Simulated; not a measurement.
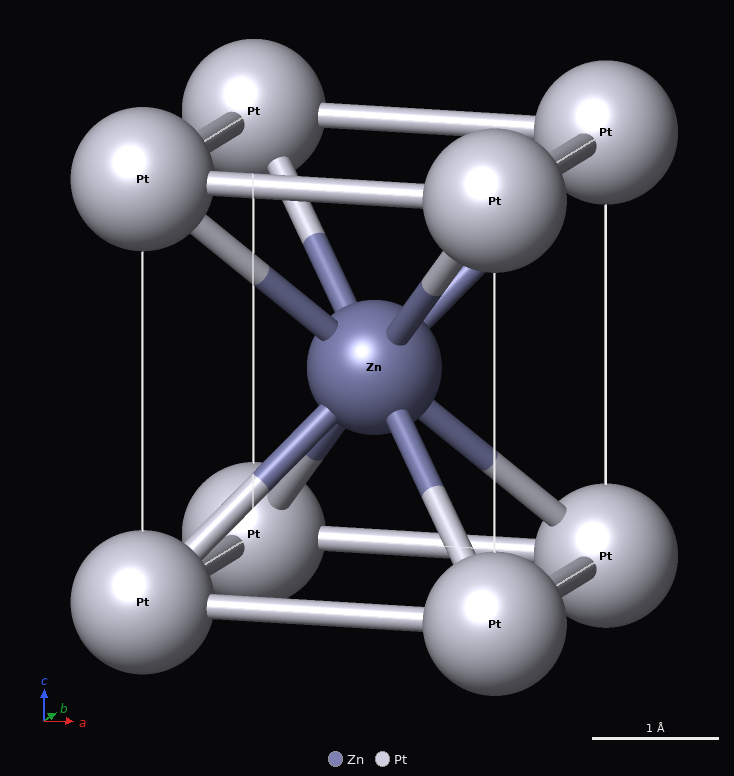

A ball-and-stick rendering, viewed slightly off an axis. One conventional unit cell is framed, with atoms on its boundary repeated.

Sticks mark Pt–Pt up to 3.08 Å, Pt–Zn up to 3.01 Å, Zn–Zn up to 2.98 Å (cut-off distances).

What is the formula unit?

ZnPt. The cell holds 1 Zn, 1 Pt, counting shared atoms by their share.

Lattice type?

Primitive tetragonal.

Which space group does it belong to?

P4/mmm (No. 123), with Zn on 1d and Pt on 1a.

Starting structure: a structure based on an entry of the Crystallography Open Database. It was relaxed with DFT PBE, scalar-relativistic, plane waves, PAW under a constraint or pressure on the cell, so some stress remains.

The PBE cell relaxation behind this (2 atoms in its input) needed 30 s (wall time) on one thread (processor not recorded). The program was a development build.
